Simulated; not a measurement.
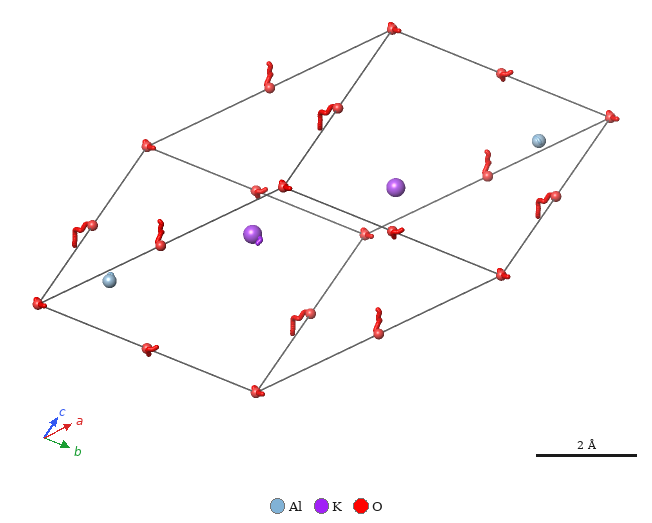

A Born-Oppenheimer molecular dynamics run of an 8-atom cell of KAlO$_{2}$ (set up in Fd-3m), 60 fs long. Dots mark each atom's position at evenly spaced times, in the colour of its element; spheres stand at the starting positions. Seen from a free direction in the reduced simulation cell.

Level of theory: DFT, PAW plane waves, PBE. Settings: plane-wave cutoff 420 eV; k-point mesh 3 × 3 × 3; Gaussian smearing 0.1 eV; Langevin thermostat (NVT); set temperature 1200 K; time step 1 fs.

**Describe the motion.**

Root-mean-square distances from the starting positions over the second half, with the common drift of all atoms taken out: O 0.33 Å, K 0.27 Å, Al 0.09 Å. The run lasts only 60 fs, too short to tell vibration from diffusion.

Cost: 3.2 min on 2 threads of Arm Neoverse N1, with other jobs on the host, peak memory 0.37 GiB.
